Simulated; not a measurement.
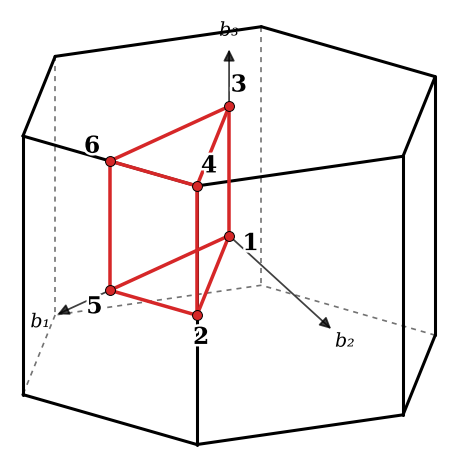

The first Brillouin zone of a primitive hexagonal lattice (hP; extended symbol hP2) is drawn with its special points numbered. Crystal: MgO, the geometry relaxed with DFT, LDA, plane waves, PAW. Symmetry computed with spglib at a tolerance of 0.002 Å; standard conventional cell.

a = 3.451 Å, b = 3.451 Å, c = 4.138 Å, α = 90.00°, β = 90.00°, γ = 120.00°.

Labels and path follow the convention of Hinuma et al. (2017), as computed by seekpath; the arrows show the directions of the reciprocal primitive vectors b₁, b₂, b₃, in which coordinates are given.

Question: Which special point is each number?

Answer:
| no. | label | coordinates |
| --- | --- | --- |
| 1 | Γ | (0, 0, 0) |
| 2 | K | (1/3, 1/3, 0) |
| 3 | A | (0, 0, 1/2) |
| 4 | H | (1/3, 1/3, 1/2) |
| 5 | M | (1/2, 0, 0) |
| 6 | L | (1/2, 0, 1/2) |

Timing: the LDA relaxation behind this (4 atoms in its input) took 10 s of wall time on 2 threads of Arm Neoverse V1, with a peak memory of 0.33 GiB. The host was shared, and the program was a development build.
